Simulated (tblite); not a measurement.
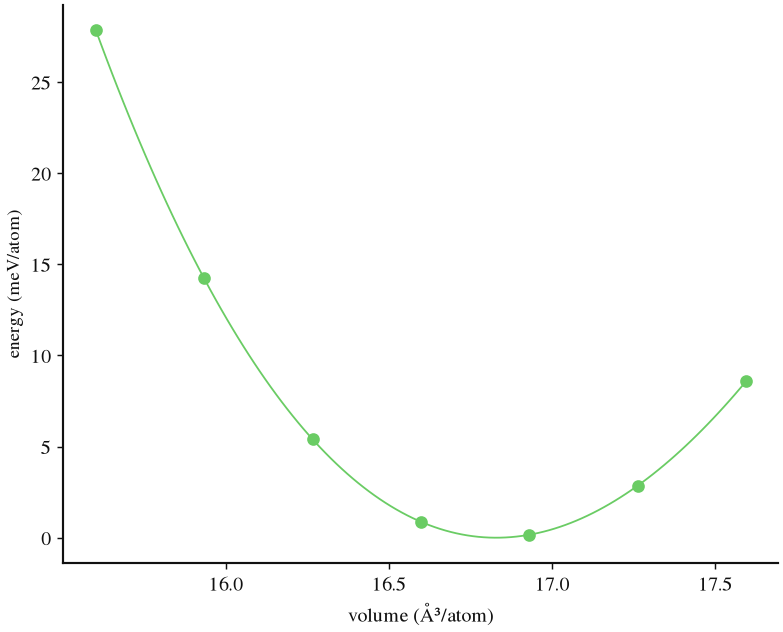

How it was computed, with tblite 0.8.0: tight-binding or semiempirical theory, no spin polarisation; energies at scaled volumes of the given cell, shape and fractions fixed, counted from the fit's minimum, third-order Birch-Murnaghan fit. Level: GFN1-xTB.

k mesh 1×1×1; occupations Fermi–Dirac; smearing width 0.05 eV; potentials the method's own minimal valence basis; program settings supercell 3,3,3.

Cell as given: a = 4.130 Å, b = 4.130 Å, c = 4.130 Å, α = 60.00°, β = 60.00°, γ = 60.00°; 3 atoms.

Energy against volume for Cu₂Se, space group F-43m (No. 216).

A third-order Birch–Murnaghan fit gives V0 = 16.83 Å³/atom, B0 = 86.1 GPa and B′ = 4.8. The energy is 27.84 meV/atom at volume 15.60 Å³/atom and 8.57 meV/atom at 17.59 Å³/atom; the lowest computed point is at volume 16.93 Å³/atom (0.16 meV/atom), in a single well.

Limits of the calculation: gamma point supercell.

Cost: 8 timed runs behind this needed 5.2 to 38 s of wall time each (median 5.4 s), on one thread of Arm Neoverse V1. The hosts were shared with other jobs, which can slow a run.
